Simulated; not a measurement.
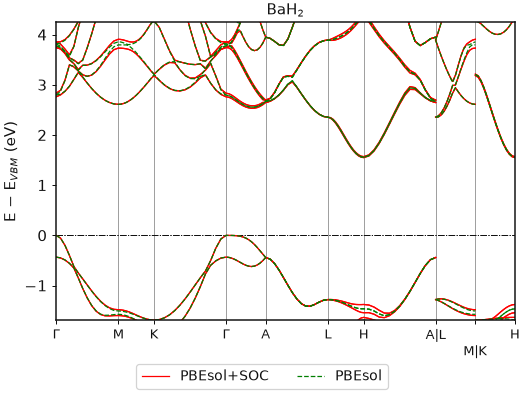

Band structures of BaH2, space group P6_3/mmc (No. 194), 6 atoms in the cell (a = 4.462 Å, c = 6.055 Å (hexagonal axes)), by two methods on the same cell. Each is counted from its own valence-band top.

Q: How do the methods compare?

A: The gap hardly changes: PBEsol+SOC gives a gap of 1.55 eV along the path and PBEsol gives a gap of 1.56 eV along the path.

Settings. PBEsol+SOC: built-in PAW, spin-orbit coupling, no magnetisation, 7×7×5 k mesh, 420 eV cutoff, Fermi-Dirac smearing of 0.05 eV. PBEsol: built-in PAW, no spin polarisation, no spin-orbit coupling, 7×7×5 k mesh, 420 eV cutoff, Fermi-Dirac smearing of 0.05 eV.

The PAW data sets were made with another functional. LDA, GGA and most meta-GGA functionals understate gaps. The usual form of BaH2 is orthorhombic (cotunnite).

Time and hardware: of two timed runs behind this (inputs of 6 atoms), the shorter needed 21 s of wall time and the longer 77 s, on 2 threads of Intel Xeon at 2.5 GHz (Skylake/Cascade Lake). The hosts were shared, so the times are rough. The program was a development build.
